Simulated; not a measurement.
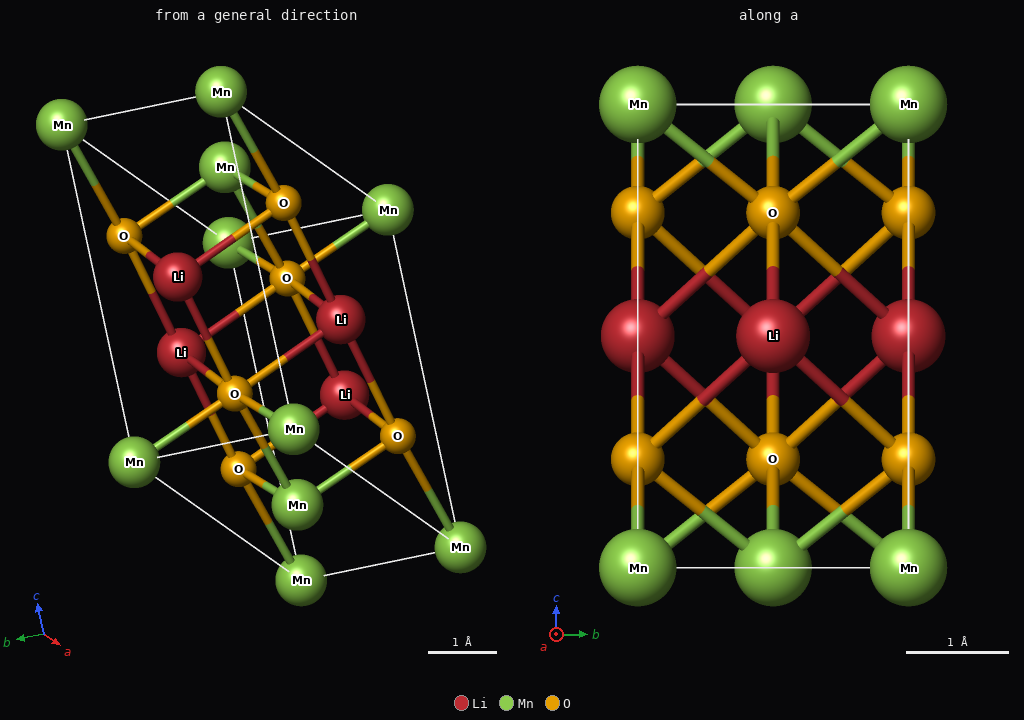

We look at a ball-and-stick model of the crystal from a general direction and along the a axis. One conventional unit cell is outlined, and atoms on its boundary appear in each equivalent place.

The box has a = 5.174 Å, b = 2.672 Å, c = 5.095 Å, α = 90.00°, β = 116.23°, γ = 90.00°.

Treated as bonds: Li–O up to 2.50 Å, Mn–O up to 2.30 Å (cut-off distances).

### What composition does the cell have?

LiMnO$_{2}$. The cell holds 2 Li, 2 Mn, 4 O, counting shared atoms by their share.

### Which Bravais lattice does it have?

Base-centred monoclinic.

### Which space group does it belong to?

C2/m (No. 12), with Li on 2d, Mn on 2a and O on 4i.

### What are the neighbours of O?

Three Li and three Mn in a distorted octahedral arrangement (about 2.0 to 2.1 Å to Li, 1.8 to 2.2 Å to Mn).

### What is the topology of the bonding, in broad terms?

With all bonds counted the structure is a three-dimensional framework. Leaving out the bonds to Li, what remains is MnO2 layers parallel to (001).

It derives from a structure listed in the Materials Project. Earlier steps of the study may have refined or changed the cell and positions. It went into a calculation with the program.

At this level of theory the cell isn't at rest (compressed, at 44 GPa and force components up to 2.2 eV/Å), so its distances can differ from those at equilibrium, the more so the softer the solid.

Cost: the PBE+U single point behind this (8 atoms in its input) took 71 s of wall time on one thread of AMD EPYC 9R45 (Zen 5), with a peak memory of 2.2 GiB. The command was `dft run input.yaml --threads 1 --pin off --max-ram 2560MiB --backend cpu --events-out ev --progress --plain --runs-dir out`. The host was shared with other jobs. The program was a development build.
